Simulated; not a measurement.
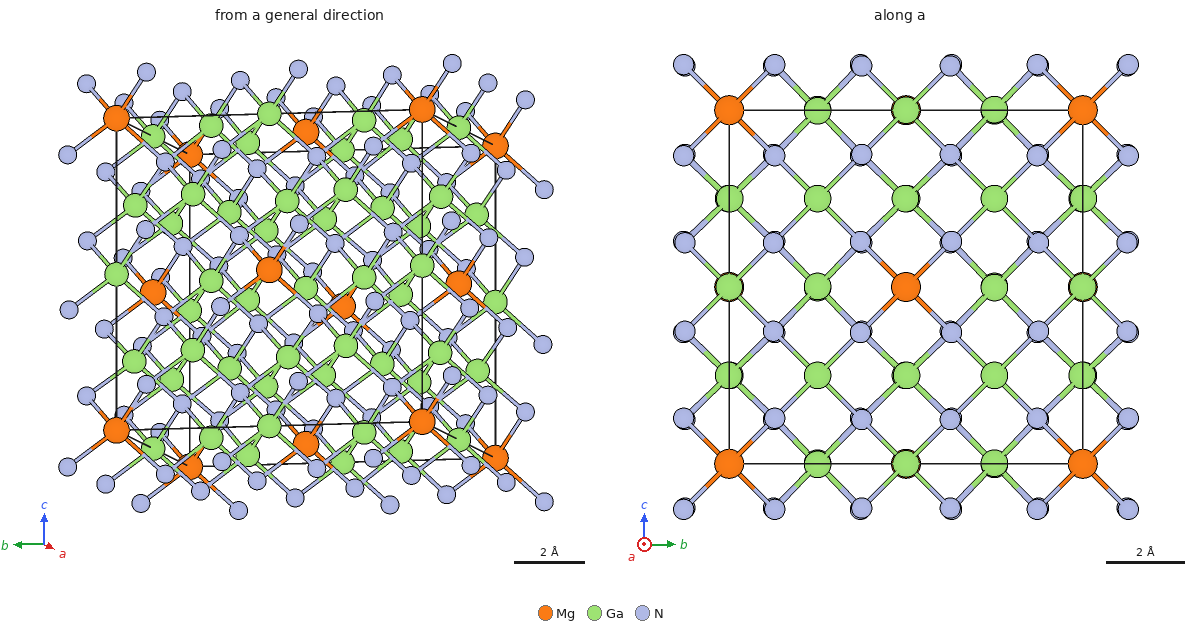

We look at a ball-and-stick model of the crystal from a general direction and along the a axis. Thin lines show the conventional unit cell, with boundary atoms drawn in all their periodic places. Some atoms of the next cells are drawn as well.

The composition is MgGa7N8.

Question: What is the coordination of Mg?

Answer: Four N in a tetrahedral arrangement at about 2.0 Å.

Question: How many neighbours does Ga have, and of what kind?

Answer: Four N in a tetrahedral arrangement at about 1.9 Å.

Question: What kind of network do the bonds form?

Answer: The bonds build a three-dimensional framework.

The model was built from a structure listed in the Materials Project, repeated into a supercell with a point defect put in. The atoms were relaxed in a fixed cell with DFT PBE, scalar-relativistic, plane waves, PAW.

Cost: the PBE relaxation behind this (16 atoms in its input) took 2.3 min on 4 threads of Arm Neoverse V1, with a peak memory of 0.89 GiB. The host was shared, so the time is rough. The program was a development build.
